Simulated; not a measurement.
**Run report: TiSi2, single-point calculation**

System: TiSi2 (Cmcm, 6 atoms in the cell).
Method: DFT PBEsol, scalar-relativistic, plane waves, PAW, no spin polarisation.

The structure derives from a Materials Project entry. Figures and captions count atoms from 1; the log counts them from 0 in places.

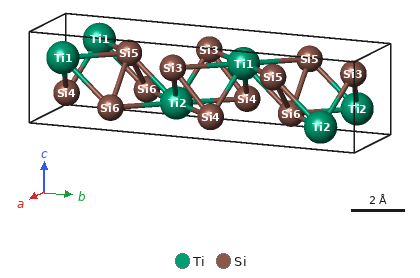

**Figure 1.** The input geometry (ball-and-stick view of the cell 2 times as large as that of the calculation, set on its symmetry axes, seen slightly off an axis; atoms are numbered from 1 in the order of the input). Near neighbours in the crystal (not all of them lie inside the picture): Ti has 10 Si at 2.58 to 2.81 Å; Si has 2 Si at 2.38 Å and 6 Ti at 2.58 to 2.81 Å; Si has 4 Si at 2.51 Å and 4 Ti at 2.66 to 2.67 Å.

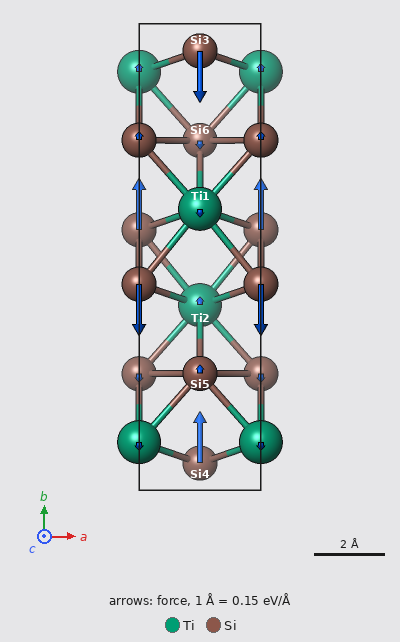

**Figure 2.** Forces on the atoms as blue arrows (ball-and-stick view of the cell 2 times as large as that of the calculation, set on its symmetry axes, along the c axis; atoms are numbered from 1 in the order of the input). The largest act on Si3, Si4 (0.23 eV/Å). The geometry is not a stationary point of this energy.

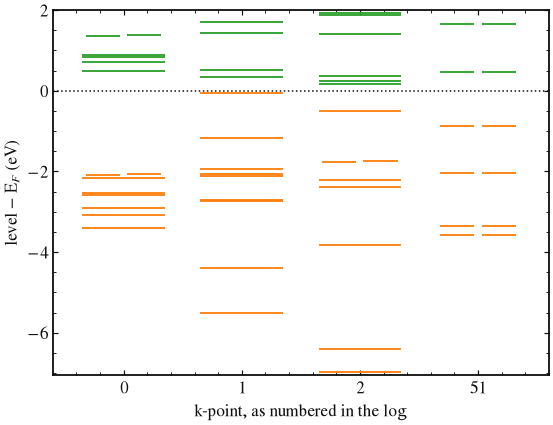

**Figure 3.** Kohn–Sham levels near the Fermi level (dotted) at the few k-points that the log prints; levels within 0.02 eV of each other stand side by side. The system is metallic on the full mesh.

These pictures come from the run below.

### The input
```yaml
crystal:
  lattice:
    - [1.765105025, -6.759281535, 0.0]
    - [1.765105025, 6.759281535, 0.0]
    - [0.0, 0.0, 3.56517397]
  atoms:
    - { symbol: Ti, position: [0.89688192, 0.10311808, 0.75] }
    - { symbol: Ti, position: [0.10311808, 0.89688192, 0.25] }
    - { symbol: Si, position: [0.55825145, 0.44174855, 0.75] }
    - { symbol: Si, position: [0.44174855, 0.55825145, 0.25] }
    - { symbol: Si, position: [0.24968518, 0.75031482, 0.75] }
    - { symbol: Si, position: [0.75031482, 0.24968518, 0.25] }
basis:
  ecutwfc: 420
kpoints:
  mp_grid: { grid: [6, 6, 6] }
hamiltonian:
  xc: pbesol
scf:
  occupations: { method: gaussian, width: 0.1 }
output:
  forces: true
  stress: true
  eigenvalues: true
```

Launch command:
```bash
dft run input.yaml --threads 4 --pin off --max-ram 9216MiB --backend cpu --events-out ev --progress --plain --runs-dir out
```

### Output
```
Engine: dft, x86_64-unknown-linux-gnu
Pseudopotentials: kind: paw
Pseudopotential: Ti, paw, valence charge 12, recommended cutoff 420 eV (normal), Ti.paw
Pseudopotential: Si, paw, valence charge 4, recommended cutoff 420 eV (normal), Si.paw
Functional definition: PBEsol
  exchange = pbesol_x
  correlation = pbesol_c
Crystal: 6 atoms, lattice volume = 85.071 Å³
Basis set: ecut = 420 eV, 1669 PW (Γ), exchange–correlation on 96×96×48 points (8 copies of the dense FFT grid, shifted against one another)
Bands: 26, of which v1, the nominal top of the filled ones, is band 20 counted from 1 (19 counted from 0)
Symmetry: 8 space group operations
Space group: Cmcm (ITA 63), of the structure as read, at distance tolerance 4.4e-5 Å
k-points: 52 of 216
Non-local potential: Ti, projectors of the file, l = 0: 3, l = 1: 2, l = 2: 3, l = 3: 1
Non-local potential: Si, projectors of the file, l = 0: 2, l = 1: 2, l = 2: 2
PAW form: soft (Blöchl's): semilocal exchange-correlation on the pseudo side does not see the compensation charge
PAW frozen core: Ti, regenerated for the run's functional, and the local potential with it (the file was generated under x = pbe(κ = 0.804, μ = 0.2195149727645171), c = pbe(β = 0.06672455060314922))
PAW frozen core: Si, regenerated for the run's functional, and the local potential with it (the file was generated under x = pbe(κ = 0.804, μ = 0.2195149727645171), c = pbe(β = 0.06672455060314922))
PAW one-centre angular grid: Ti, 590 points (default); XC on 64 Gauss nodes
PAW one-centre angular grid: Si, 110 points (default); XC on 64 Gauss nodes
Initial density: superposition of atomic densities (neutral atoms: chi_scale 0, normalization atom), corrected by the library's trained network
Initial wavefunctions: pseudopotential atomic-orbital guess
Functional: x = pbesol(κ = 0.804, μ = 0.12345679012345678), c = pbesol(β = 0.046)
SCF iter   1: F=—  HF=-7437.788974 eV  |F-HF|=—  |Δ(HF+E_count)|=         —  Δρ=5.24e-3  dr2=4.25e-2  ethr=1.77e-3  ⟨swp⟩=6.2  Hψ=6732  notcnv=0
preconditioner: auto → Kerker (q_TF=auto, 2.406 Å⁻¹)  [metal: Δε(μ)=0.030 eV  Ē_g=6.420 eV  σ=0.100 eV  W_gap=0.17  n_scr=18 (ndim 8)  ℏωp=19.7 eV  f_vac=0.000  D(μ)=1.97/eV (n_scr^D=14)]
SCF iter   2: F=—  HF=-7437.783627 eV  |F-HF|=—  |Δ(HF+E_count)|=   5.35e-3  Δρ=2.74e-3  dr2=1.22e-2  ethr=1.06e-4  ⟨swp⟩=1.1  Hψ=1771  notcnv=0
SCF iter   3: F=—  HF=-7437.781592 eV  |F-HF|=—  |Δ(HF+E_count)|=   2.04e-3  Δρ=3.79e-4  dr2=4.15e-4  ethr=3.04e-5  ⟨swp⟩=2.4  Hψ=1755  notcnv=0
SCF iter   4: F=—  HF=-7437.781522 eV  |F-HF|=—  |Δ(HF+E_count)|=   6.96e-5  Δρ=1.27e-4  dr2=2.59e-5  ethr=1.04e-6  ⟨swp⟩=2.1  Hψ=1658  notcnv=0
SCF iter   5: F=—  HF=-7437.781583 eV  |F-HF|=—  |Δ(HF+E_count)|=   6.05e-5  Δρ=3.23e-5  dr2=1.66e-6  ethr=6.47e-8  ⟨swp⟩=2.1  Hψ=1718  notcnv=0
SCF iter   6: F=-7437.781582 eV  HF=-7437.781582 eV  |F-HF|=3.46e-8  |Δ(HF+E_count)|=   2.13e-7  Δρ=7.28e-6  dr2=6.02e-8  ethr=2.50e-10  ⟨swp⟩=7.2  Hψ=6476  notcnv=0
SCF 1 converged in 6 iterations: F = -7437.781582 eV  dr2 = 6.02e-8
  greatest PAW one-centre occupation: 0.999 electrons in one spin orbital (limit 2), on the Ti atom at site 1 (counted from 0), in its partial waves of l = 0
SCF converged after 6 iterations
Free energy (F): -7437.781582 eV
Harris-Foulkes:  -7437.781582 eV  (|F-HF|=3.46e-8)
Internal energy: -7437.771580 eV  (E = F + TS)
E sigma→0 (E₀):  -7437.776581 eV
Entropy (-TS):   -0.010003 eV (-1.667 meV/atom)
Fermi energy:    12.872292 eV
--- Per-component energies (eV) ---
  E_band       = -224.407187
  E_kinetic    = 720.200449
  E_local      = -2071.945580  (includes V_loc(G=0)·N_el)
  E_nonlocal   = 121.518565
  E_hartree    = 899.628701
  E_xc         = -420.319996
  E_vxc        = -441.164539  (∫ρ·V_xc dr)
  E_paw        = -4041.441052  (= ΣΔE_a)
  E_vpaw       = -352.271747  (= ΣTr[D̂ρ^β])
  E_aug_tail   = 0.000267  (compensation charges beyond the density's cutoff)
  E_ewald      = -2645.817945
  E_core_change = 0.405011  (= ΣΔE_core)
  E_smearing   = -0.010003  (= −TS)
  E_closure    = 0.000000  (closes the sum)
  Σ components = -7437.781582   (vs F -7437.781582, Δ=0.00e0)
--- Forces (eV/Å), atoms counted from 1 ---
  atom   1  Ti     0.00000000    -0.03897849     0.00000000
  atom   2  Ti     0.00000000     0.03897849     0.00000000
  atom   3  Si     0.00000000    -0.22861063     0.00000000
  atom   4  Si     0.00000000     0.22861063     0.00000000
  atom   5  Si     0.00000000     0.04046886     0.00000000
  atom   6  Si     0.00000000    -0.04046886     0.00000000
  max |Σ_I F_I| component: 4.86e-17 eV/Å
--- Stress (GPa, compression-positive) ---
       -2.083146       0.000000       0.000000
        0.000000      -2.440628       0.000000
        0.000000       0.000000      -1.920793
  P = ⅓ Tr σ = -2.1482 GPa (-21.482 kbar)
--- Band table (eV; the first three rows and the last of 52) ---
  k-point 0: bands = ["-43.6765", "-43.6669", "-20.1439", "-20.1017", "-20.0888", "-20.0885", "-20.0618", "-20.0537", "-0.2046", "2.0131", "4.3379", "9.4646", "9.7898", "9.9698", "10.2913", "10.3263", "10.7000", "10.7900", "10.8074", "13.3540", "13.5906", "13.7094", "13.7678", "14.2283", "14.2440", "14.9883"]
  k-point 1: bands = ["-43.6749", "-43.6666", "-20.1398", "-20.1078", "-20.0994", "-20.0879", "-20.0762", "-20.0533", "0.1244", "2.2903", "4.6239", "7.3584", "8.4693", "10.1450", "10.1737", "10.7600", "10.8089", "10.9244", "11.7043", "12.8146", "13.2257", "13.3891", "14.2968", "14.5846", "14.9747", "15.0081"]
  k-point 2: bands = ["-43.6713", "-43.6665", "-20.1428", "-20.1405", "-20.0940", "-20.0906", "-20.0874", "-20.0609", "1.0890", "3.1146", "4.4958", "5.9043", "6.4571", "9.0384", "10.4872", "10.6549", "11.1173", "11.1275", "12.3782", "13.0434", "13.1054", "13.2288", "14.2839", "14.7487", "14.7946", "14.9342"]
  k-point 51: bands = ["-43.6679", "-43.6679", "-20.1570", "-20.1570", "-20.0892", "-20.0892", "-20.0747", "-20.0747", "3.0262", "3.0262", "3.6129", "3.6129", "9.2843", "9.2843", "9.5225", "9.5225", "10.8441", "10.8441", "12.0014", "12.0014", "13.3455", "13.3455", "14.5409", "14.5409", "15.3001", "15.3001"]
```

### Key numbers

```tsv
quantity	value
outcome	converged
space group (tolerance 0.01 Å)	Cmcm (63)
electrons treated	40
free energy	−7437.7816 eV
Fermi energy	12.872 eV
gap on the k-point mesh	none (metallic)
pressure	−2.15 GPa
largest force (length of the vector)	0.229 eV/Å
hardware	4 threads of Intel Xeon @ 2.70GHz, 189 GiB of memory available, shared host
wall time	4.3 s (CPU time 9.3 s)
peak memory	0.48 GiB
```
